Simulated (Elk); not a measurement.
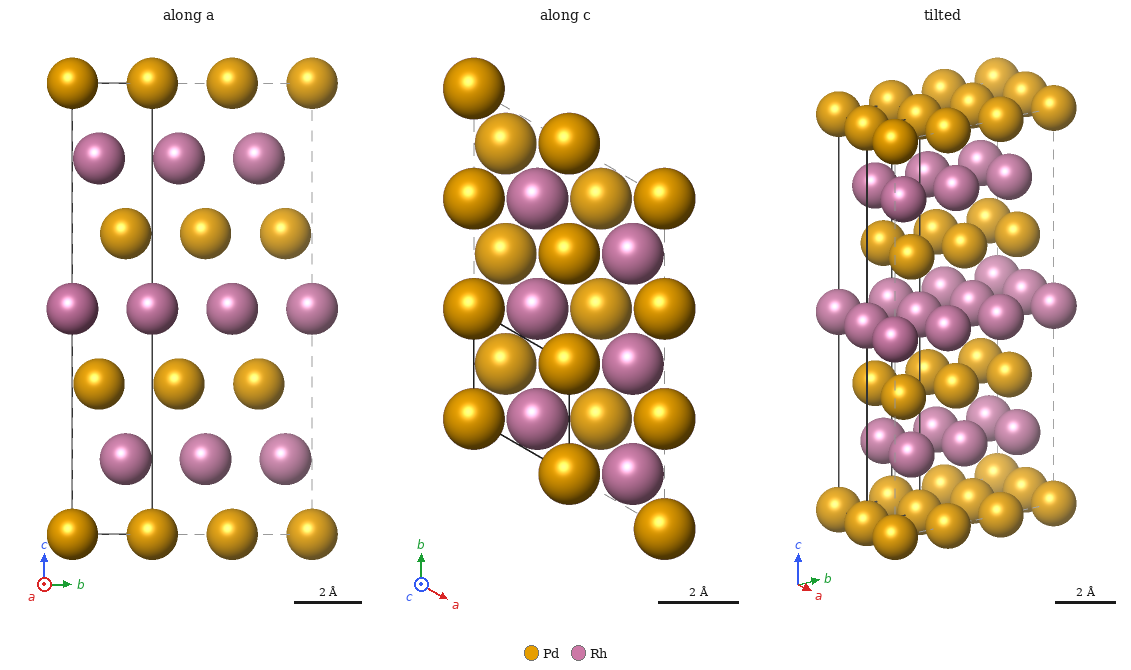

The crystal in a spheres-only representation, seen along the a axis, along the c axis and slightly off an axis. The drawing covers 2×3×1 cells, and the solid lines enclose one conventional unit cell.

The structure is one of PdRh. Space group R-3m (No. 166), lattice rhombohedral (trigonal R). The cell comprises 3 formula units: 3 Pd, 3 Rh. The coordination shell of Pd holds six Pd and six Rh in a cuboctahedral arrangement (about 2.8 Å to Pd, 2.8 Å to Rh). Rh bonds to six Pd and six Rh in a cuboctahedral arrangement (about 2.8 Å to Pd, 2.8 Å to Rh).

The model was built from a structure listed in the Materials Project. Earlier steps of the study may have refined or changed the cell and positions. It went into a calculation with Elk.

The Elk run behind this (2 atoms in its input) needed 22 min on one thread (processor not recorded).
